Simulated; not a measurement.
Structure data:

```cif
data_structure
_symmetry_space_group_name_H-M 'P 1'
_symmetry_Int_Tables_number 1
_cell_length_a 3.8095
_cell_length_b 3.8095
_cell_length_c 6.2825
_cell_angle_alpha 90.000
_cell_angle_beta 90.000
_cell_angle_gamma 120.000
_cell_volume 78.96
loop_
_atom_site_label
_atom_site_type_symbol
_atom_site_fract_x
_atom_site_fract_y
_atom_site_fract_z
_atom_site_occupancy
Ga1 Ga 0.33333 0.66667 0.99998 1
Ga2 Ga 0.66667 0.33333 0.49998 1
As1 As 0.33333 0.66667 0.37402 1
As2 As 0.66667 0.33333 0.87402 1
```

Q: What crystal do these data define?

A: Chemical formula GaAs. The symmetry is that of P6_3mc (No. 186), on a primitive hexagonal lattice. This arrangement goes by the name wurtzite. It has 4 atoms to the cell (2 Ga, 2 As). The polyhedra are GaAs4 tetrahedra; they share corners. Each Ga has four As in a tetrahedral arrangement at 2.34 to 2.35 Å. Each As atom has four Ga in a tetrahedral arrangement at 2.34 to 2.35 Å around it. The bonds build a three-dimensional framework.

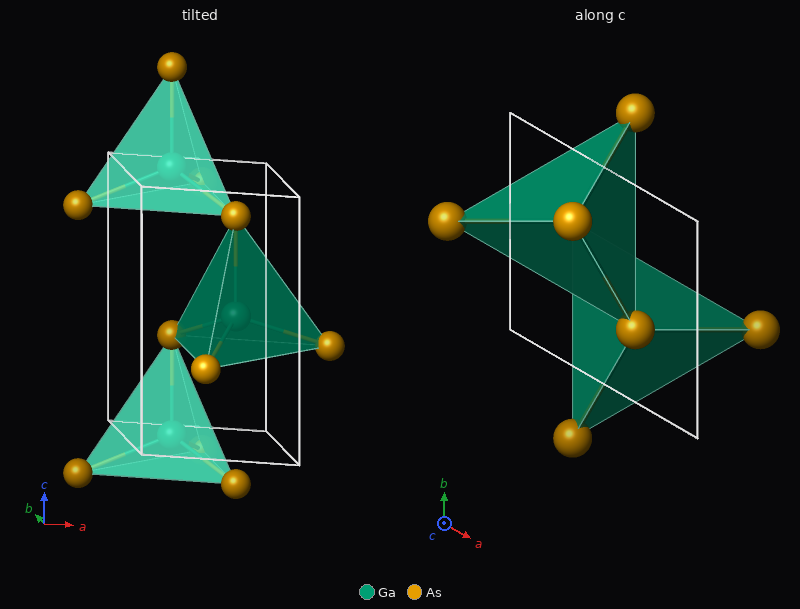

An orthographic polyhedral view of the structure, slightly off an axis and along the c axis. The lines enclose the conventional unit cell; boundary atoms appear with their images. A few atoms beyond the faces are included. Colours: gallium teal, arsenic orange.

Its origin is a structure listed in the Materials Project. Earlier steps of the study may have refined or changed the cell and positions. It was run through an electronic-structure code as a DFT input.

At this level of theory the cell isn't at rest (compressed, at 15 GPa), so its distances can differ from those at equilibrium, the more so the softer the solid.

Run time: the r2SCAN single point behind this (4 atoms in its input) took 0.82 s of wall time on one thread (processor not recorded). The command was `dft run input.yaml --threads 1 --pin off --max-ram 1331MiB --backend cpu --events-out ev --progress --plain --runs-dir out`. The program was a development build.
